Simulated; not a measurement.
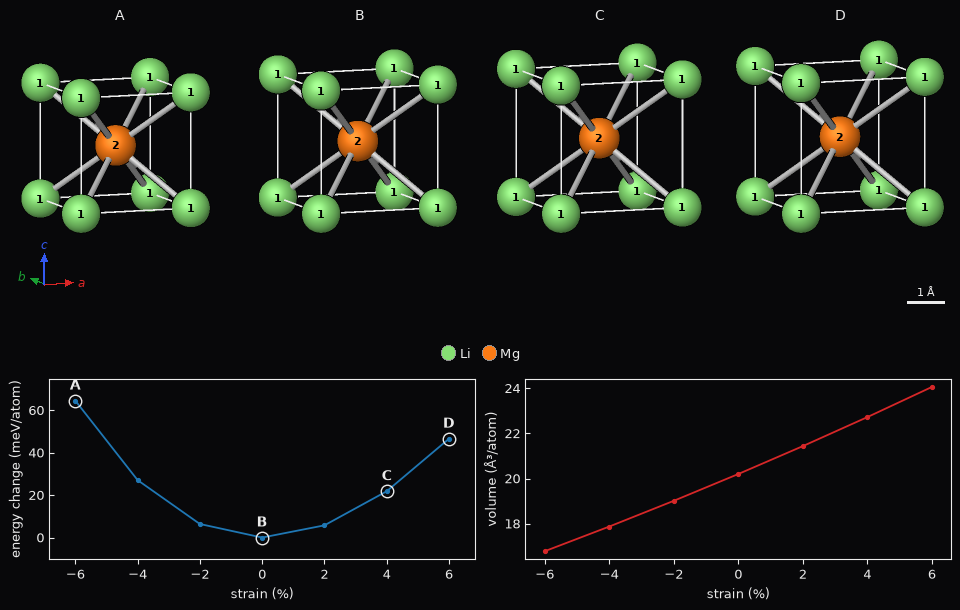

Members of a series of calculations on a crystal of LiMg (set up in P4/mmm), marked on the first curve. A ball-and-stick model of the cell of the calculation, seen slightly off an axis.

These are results of an electronic-structure code, DFT r2SCAN, scalar-relativistic, plane waves, PAW, not measurements. Settings: plane-wave cutoff 500 eV; k-point mesh 12 × 12 × 12; occupations gaussian; smearing width 0.1 eV; no spin polarisation.

### Which kind of strain is it, and how does the structure respond?

Equal strain along all axes, cell held, atoms relaxed. A (strain −6.0 %): energy change 64.5 meV/atom, volume 16.78 Å³ per atom. B (strain 0.0 %): energy change 0.0 meV/atom, volume 20.20 Å³ per atom. C (strain 4.0 %): energy change 21.8 meV/atom, volume 22.72 Å³ per atom. D (strain 6.0 %): energy change 46.6 meV/atom, volume 24.06 Å³ per atom. The rest compares A with D. Cell: a = b 3.226 → 3.638 Å (+12.8 %), c 3.224 → 3.635 Å (+12.8 %). Volume +43.4 %. Near-neighbour distances before and after: Li–Mg 2.793 → 3.150 Å.

Time and hardware: 7 of the runs behind this (r2SCAN single point; inputs of 2 atoms) took 6.2 to 12 s of wall time each (median 11 s), on one thread (processor not recorded). The program was a development build.
